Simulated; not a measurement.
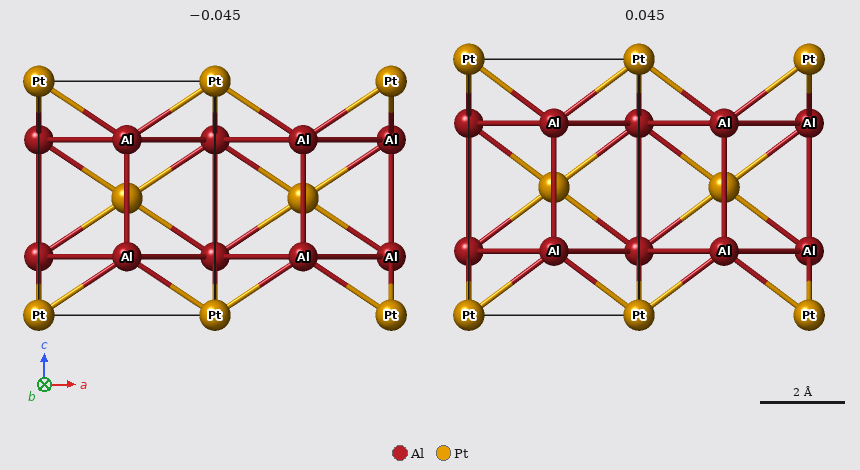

A crystal of Al₂Pt (set up in Fm-3m), under uniaxial strain along c (a, b relaxed, atoms fixed by symmetry), with energies (extrapolated to zero smearing) counted from the relaxed crystal, which is the row at zero; the cubic crystal is set up in a tetragonal cell with a = a(cubic)/√2 and c = a(cubic). The picture shows the first and the last member. The picture is a ball-and-stick view of the cell of the calculation, repeated 2 × 1 × 1 with one cell outlined, seen along the b axis.

Computed with an electronic-structure code: DFT PBEsol, scalar-relativistic, plane waves, PAW. Set-up: plane-wave cutoff 420 eV; k-point mesh 8 × 8 × 6; occupations gaussian; smearing width 0.1 eV; no spin polarisation; force threshold 0.008 eV/Å.

```
strain  energy (meV/atom)  a (Å)  c (Å)
−0.045              10.17  4.242  5.631
 −0.03               3.73  4.219  5.720
−0.015               0.69  4.195  5.808
   0.0               0.00  4.169  5.897
 0.015                  ?      ?      ?
  0.03               3.84  4.122  6.073
 0.045               9.16  4.098  6.162
```

Q: Fill in the missing row.

A: A parabola through three neighbouring rows (−0.015, 0.0, 0.03) gives, with Lagrange weights, (−0.3333)(0.69) + (1.0000)(0.00) + (0.3333)(3.84) = 1.05 meV/atom. The calculation gives 0.77 meV/atom (a = 4.145 Å, c = 5.985 Å). The estimate is 0.28 meV/atom too high. From the first member to the last: Al–Al 2.816 → 3.081 Å, Al–Al 3.000 → 2.898 Å, Al–Pt 2.546 → 2.564 Å.

The whole series:

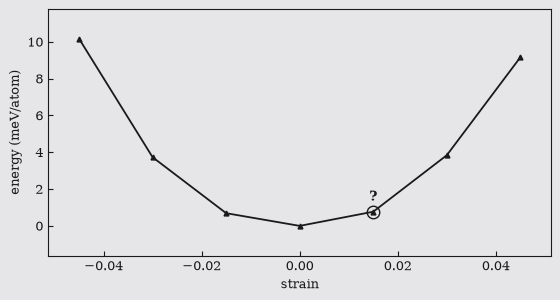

Whether another phase lies lower wasn't checked.

Wall times with 6 atoms in the input, where recorded: PBEsol single point, 10 s; PBEsol cell relaxation (6 runs), 37 to 42 s each. They ran on one thread of Arm Neoverse V1. Launch command: `dft run input.yaml --threads 1 --pin off --max-ram 2560MiB --backend cpu --events-out ev --progress --plain --runs-dir out`. The times give a sense of scale, and aren't a controlled comparison. The hosts were shared with other jobs. The program was a development build.
